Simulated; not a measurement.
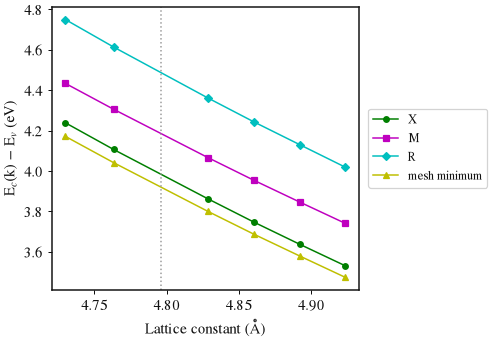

Lowest conduction level at each named k point, counted from the valence-band top at Γ, and the lowest one over the whole k mesh (the mesh minimum, which lies off these points). One run is left out (dotted line).

System: MgO2, space group Pa-3, 12 atoms in the cell. The cell is scaled at fixed shape and fractional positions. Level of theory: LDA, built-in PAW, no spin polarisation, no spin-orbit coupling, 6×6×6 k mesh, 420 eV cutoff, Fermi-Dirac smearing of 0.05 eV.

| cell | X (eV) | M (eV) | R (eV) | mesh minimum (eV) |
| --- | --- | --- | --- | --- |
| a = 4.730 Å | 4.24 | 4.43 | 4.75 | 4.17 |
| a = 4.763 Å | 4.11 | 4.31 | 4.61 | 4.04 |
| a = 4.829 Å | 3.86 | 4.07 | 4.36 | 3.80 |
| a = 4.861 Å | 3.75 | 3.95 | 4.24 | 3.69 |
| a = 4.892 Å | 3.64 | 3.85 | 4.13 | 3.58 |
| a = 4.923 Å | 3.53 | 3.74 | 4.02 | 3.47 |

**What does the missing run, at a = 4.796 Å, give?**

Fits through the other points against the logarithm of the volume give 3.99 eV at X, 4.19 eV at M, 4.49 eV at R and 3.92 eV at the mesh minimum (straight lines). The run itself gives 3.98, 4.18, 4.48 and 3.92 eV, within 0.01 eV of the estimates.

**What are the deformation potentials dE/d ln V?**

Straight lines against ln V have slopes of −5.9 eV at X, −5.7 eV at M, −6.1 eV at R and −5.8 eV at the mesh minimum.

The PAW data sets were made with another functional. LDA, GGA and most meta-GGA functionals understate gaps. The cell is a database's computed one.

Timing: 7 timed runs behind this (LDA single point; inputs of 12 atoms) took 2.3 to 3.5 s of wall time each (median 2.6 s), on 2 threads of Intel Xeon Platinum 8488C (Sapphire Rapids). Launch command: `dft run input.yaml --threads 2 --pin off --max-ram 5120MiB --backend cpu --events-out ev --progress --plain --runs-dir out`. The hosts were shared, and the program was a development build.
